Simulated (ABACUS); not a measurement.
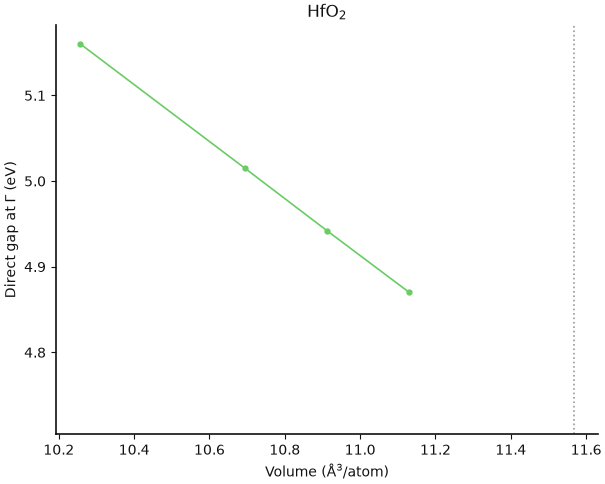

Direct gap at Γ. One run is left out (dotted line).

System: HfO₂, space group P4_2/nmc (No. 137), 6 atoms in the cell. The cell is scaled at fixed shape and fractional positions. At 10.91 Å³/atom, a = 3.558 Å, c = 5.172 Å (tetragonal axes). Level of theory: r2SCAN, SG15 ONCV 1.2 PBE, no spin polarisation, no spin-orbit coupling, 5×5×3 k mesh, 1320 eV cutoff, Fermi-Dirac smearing of 0.05 eV; code ABACUS.

| volume | Γ (eV) |
| --- | --- |
| 10.26 Å³/atom | 5.16 |
| 10.69 Å³/atom | 5.02 |
| 10.91 Å³/atom | 4.94 |
| 11.13 Å³/atom | 4.87 |

> Fill in the row for 11.57 Å³/atom.

A fit through the other points against the logarithm of the volume gives 4.73 eV at Γ (a straight line). The run itself gives 4.73 eV, within 0.01 eV of the estimate.

> What is the deformation potential dE/d ln V?

A straight line against ln V has a slope of −3.6 eV at Γ.

The smallest gap over all k points computed is 5.09, 4.96, 4.89, 4.82 and 4.68 eV in turn; it lies up to 0.07 eV under the lowest value plotted. The potentials were made for another functional. Spin-orbit coupling is left out, which matters for Hf. LDA, GGA and most meta-GGA functionals understate gaps. The usual form of HfO2 is monoclinic. A mesh with an odd division misses points of the zone boundary, where a smaller gap can lie.

Wall times with 6 atoms in the input: r2SCAN band structure, 87 s; r2SCAN equation of state (4 runs), 84 s to 1.7 min each. They ran on 4 MPI ranks of Intel Xeon Platinum 8375C (Ice Lake). The times give a sense of scale, and aren't a controlled comparison. The hosts were shared with other jobs, which can slow a run.
